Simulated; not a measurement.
```
Eu Rh Ge
1.0
     4.40983    0.00000    0.00000
     0.00000    4.40983    0.00000
     0.00000    0.00000   10.07000
Eu Rh Ge
2 2 6
Cartesian
  0.0000 0.0000 0.0197
  2.2049 2.2049 5.0547
  0.0000 0.0000 3.5121
  2.2049 2.2049 8.5471
  0.0000 0.0000 5.9065
  2.2049 2.2049 0.8715
  0.0000 2.2049 2.4598
  2.2049 0.0000 7.4948
  2.2049 0.0000 2.4598
  0.0000 2.2049 7.4948
```

Space group I4mm; a structure from a database of computed crystals, not necessarily the ambient phase; no Hubbard U on the f states and no spin–orbit coupling; spin-polarised.

Method: Kohn-Sham DFT of a periodic cell, PBE, built-in PAW.

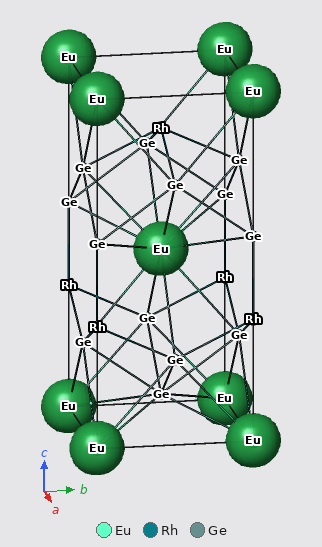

EuGe$_{3}$Rh. Isosurface of the spin density (up minus down) at +0.6 e/Å³ (green), seen slightly off an axis. Sticks mark near contacts.

Core electrons are frozen (PAW), and the valence fields are smoothed inside the atomic spheres.

**Which atoms carry the moments, and with what signs?**

The spin density sits on Eu: +6.7 μB (×2) in one cell of 10 atoms: parallel moments, as they must be, since the calculation's own cell holds one magnetic site. The cell of the calculation (5 atoms) carries 6.7 μB of net spin moment.

Cost: the PBE single point behind this (5 atoms in its input) needed 22 s of wall time on 2 threads of AMD EPYC 9R45 (Zen 5), with a peak memory of 0.83 GiB. Launch command: `dft run input.yaml --threads 2 --pin off --max-ram 5632MiB --backend cpu --events-out ev --progress --plain --runs-dir out`. The host was shared, so the time is rough. The program was a development build.
